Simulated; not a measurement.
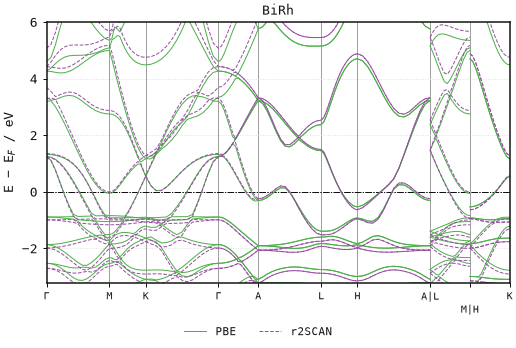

Band structures of BiRh, space group P6_3/mmc, 4 atoms in the cell, by two methods on the same cell. Each is counted from its own Fermi level.

How do the methods compare?

Answer. Both give a metal. The 6 bands that come within 1 eV of the Fermi level differ by 0.09 eV on average and by 0.26 eV at most (between Γ and M).

Settings. PBE: DFT PBE, scalar-relativistic, plane waves, PAW, no spin polarisation, 12×12×8 k mesh, 420 eV cutoff. r2SCAN: DFT r2SCAN, scalar-relativistic, plane waves, PAW, no spin polarisation, 12×12×8 k mesh, 500 eV cutoff, Gaussian smearing of 0.1 eV.

Spin-orbit coupling is left out, which matters for Bi.

Wall times with 4 atoms in the input: PBE single point, 92 s; r2SCAN single point, 2.8 min. They ran on one thread (processor not recorded). The times give a sense of scale, and aren't a controlled comparison. The program was a development build.
